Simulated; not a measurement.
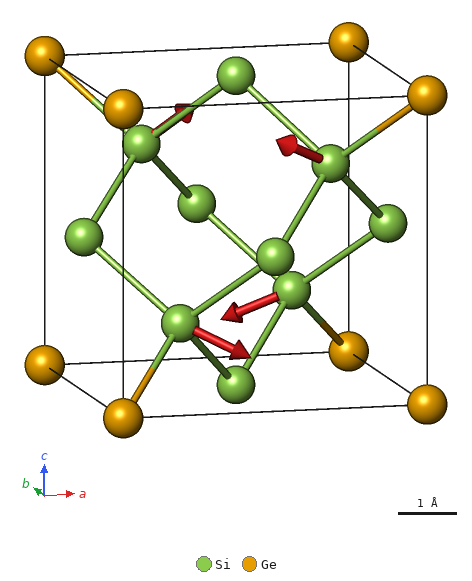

One vibrational mode of solid Si$_{7}$Ge at the zone centre. Displacements are drawn as red arrows; their common scale and sign are arbitrary. Style: ball-and-stick. Shown: the cell of the calculation, slightly off an axis.

These are results of DFT r2SCAN, scalar-relativistic, plane waves, PAW, not measurements. Settings: plane-wave cutoff 500 eV; k-point mesh 6 × 6 × 6; occupations gaussian; smearing width 0.05 eV; no spin polarisation.

Frequencies are those without the non-analytic (LO–TO) term.

What mode is this, and where does it lie in the spectrum?

Answer. This is the E mode (doubly degenerate; one member of the set is drawn) at 415 cm⁻¹, optical level 5 of 8, counted from below, Raman-active by symmetry. The Si (3c) and Ge atoms stay at rest; atoms of one kind move against one another, with no net shift of their sublattice; it stretches the shortest Si–Si bonds (2.36 Å).

Run time: a run of the r2SCAN phonon calculation behind this took 59 s of wall time on 2 threads of virtual AMD Turin (Zen 5), with a peak memory of 1.2 GiB. The host was shared, so the time is rough. The program was a development build.
